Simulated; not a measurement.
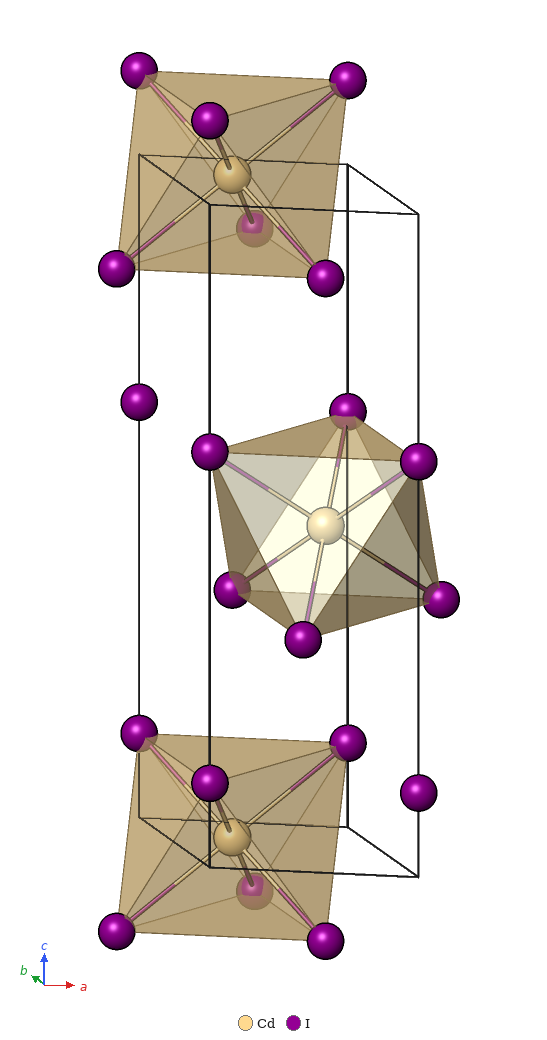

Structure drawing (polyhedral), viewed slightly off an axis. Lines trace the edges of the conventional unit cell. Some atoms of the next cells are drawn as well.

CdI₂, space group P6_3mc (No. 186), a = 4.239 Å, b = 4.239 Å, c = 13.658 Å, α = 90.00°, β = 90.00°, γ = 120.00°. The structure comes from a structure as deposited in the Crystallography Open Database. Earlier steps of the study may have refined or changed the cell and positions. The program was used for an electronic-structure calculation on it.

This one geometry was computed with an electronic-structure code (DFT, plane waves, PAW) at three levels of theory: PBE+D3(BJ), LDA and r2SCAN.

### Which level gives the highest pressure at this volume, and what does that say about its equilibrium volume?

Highest: r2SCAN (0.9 GPa), which points to the largest equilibrium volume. Lowest, with the smallest volume: LDA (-2.1 GPa). Levels within 0.5 GPa of each other can't be told apart.

### How does the band gap change with the level of theory?

LDA: a gap of 1.98 eV, indirect; PBE+D3(BJ): a gap of 2.17 eV, indirect; r2SCAN: a gap of 2.61 eV, indirect.

### Collect the results in a table.

| level | cutoff (eV) | k-mesh of the run's cell | gap (eV) | pressure (GPa) |
| --- | --- | --- | --- | --- |
| PBE+D3(BJ) | 420 | 9×9×2 | 2.17 | 0.0 |
| LDA | 420 | 9×9×2 | 1.98 | -2.1 |
| r2SCAN | 500 | 9×9×2 | 2.61 | 0.9 |

Gaps are taken on the k-mesh or band path of each run.

Wall times with 6 atoms in the input: PBE+D3(BJ) single point, 3.8 min; LDA single point, 5.1 min; r2SCAN single point, 6.1 min. They ran on one thread of Intel Xeon Platinum 8259CL (Skylake/Cascade Lake). Launch command: `dft run input.yaml --threads 1 --pin off --max-ram 2560MiB --backend cpu --events-out ev --progress --plain --runs-dir out`. Each time covers all that its run computed. The hosts were shared, and the program was a development build.
